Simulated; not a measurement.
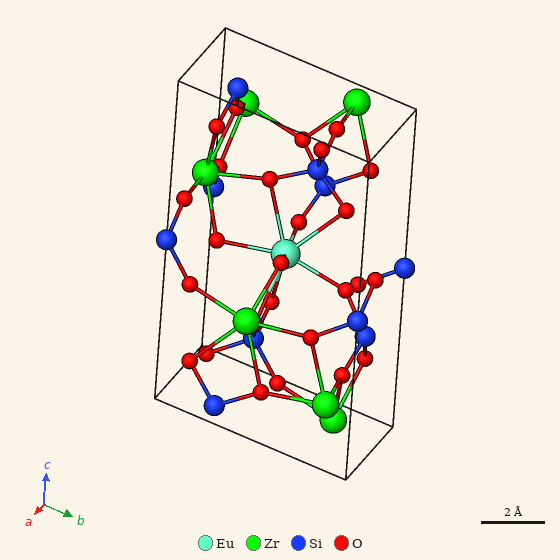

Ball-and-stick representation of a periodic structure, projected slightly off an axis. Atoms at the boundary of the supercell (the box) are drawn once for each face, edge or corner they touch. The host is ZrSiO₄, in a cell of 36 sites, and the cell carries a charge of -2.

### Describe the defect.

Europium on a zirconium site (a substitutional impurity). It is bonded to eight O at about 2.3 to 2.5 Å. Some metal-metal contacts may not be counted.

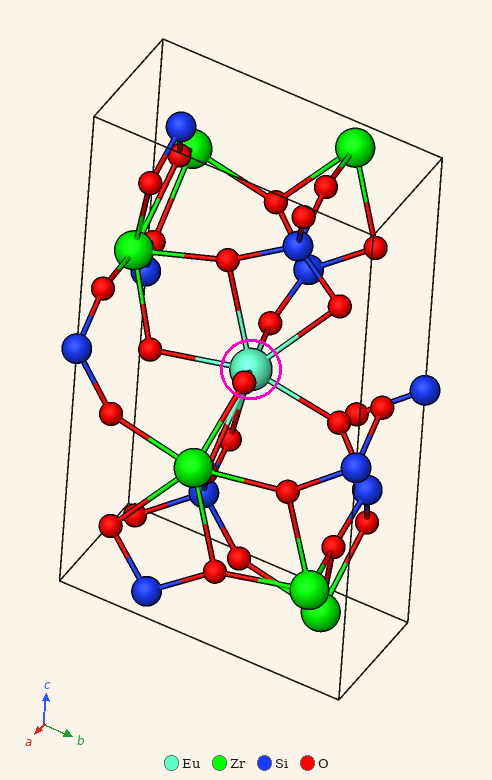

The same cell with a ring at the defect's site.

The atoms were relaxed in the host's cell with DFT PBE+U, scalar-relativistic, plane waves, PAW.

A run of the PBE+U relaxation behind this (36 atoms in its input) took 1.9 min of wall time on 8 threads of Arm Neoverse V1, with a peak memory of 3 GiB. The machine was shared, so the time is rough. The program was a development build.
